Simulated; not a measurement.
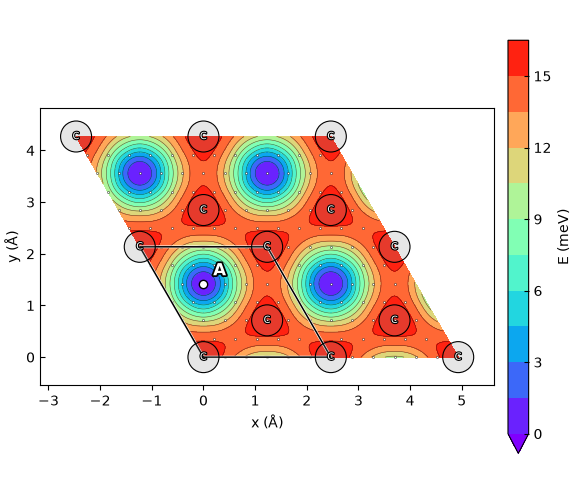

CO on a two-dimensional sheet of C (8 atoms of substrate and one adsorbate in a 2 × 2 cell). CO is moved over the surface cell; relaxed at each place: the height of the adsorbate's atoms; substrate rigid; the origin of the map has the adsorbate above C1. Places are given modulo a cell vector. The map is drawn in real space over the plane of the surface. The scan uses a 6 × 6 grid; 7 points were computed and 29 follow by symmetry. Places are given in fractions of the 1 × 1 surface cell. Energies are in meV, from the lowest grid point. Computed with DFT PBE+D3(BJ), scalar-relativistic, plane waves, PAW. Settings: cutoff 420 eV, k-mesh 6×6×1, gaussian smearing 0.1 eV, no spin polarisation.

Drawn: filled contours, dots at the grid points, labelled circles for the atoms of the top layer, the outline of one cell of the 2 × 2 shown, the point A. Between grid points the surface is interpolated.

What is the easiest way out of the well at A, and how high is the barrier?

Answer. The easiest path leads from the well at a sixfold hollow, (2/6, 4/6) of the cell vectors to its copy one period on. Its highest point lies about 15 meV above the bottom of the first well on the interpolated surface, at a bridge site between two C atoms, (5/6, 1/6) of the cell vectors. This is the barrier on the constrained surface; relaxing the other coordinates would change it.

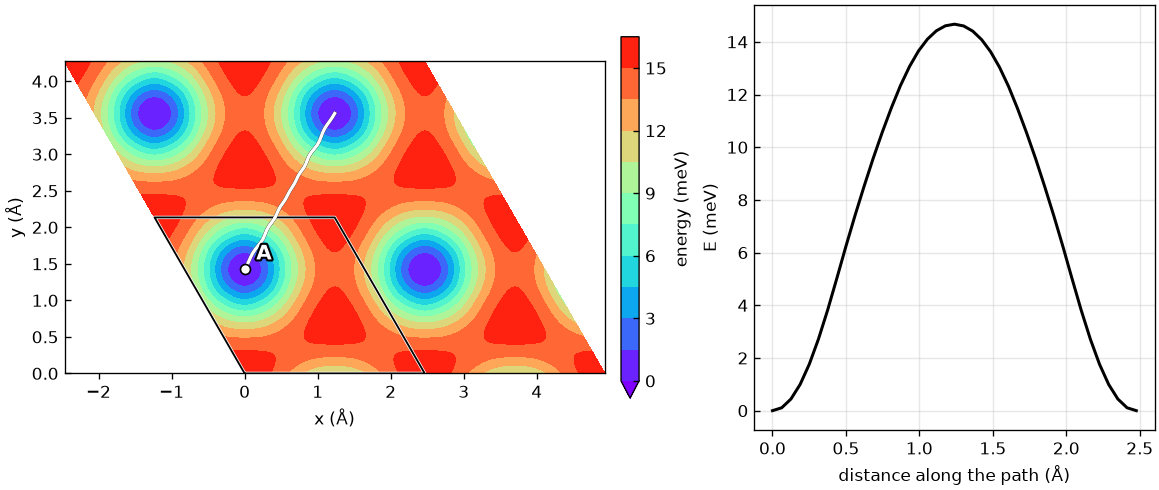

The picture shows filled contours, a line along the lowest path, the outline of one cell of the 2 × 2 shown, the energy along the path at the right. Between grid points the surface is interpolated.

PAW datasets: the set soft_1.

Run time: the run behind this (10 atoms in its input) needed 16 min of wall time on one thread of Arm Neoverse V1. Launch command: `dft run input.yaml --threads 1 --pin off --max-ram 3072MiB --backend cpu --events-out ev --progress --plain --runs-dir out`. The host was shared, so the time is rough. The program was a development build.
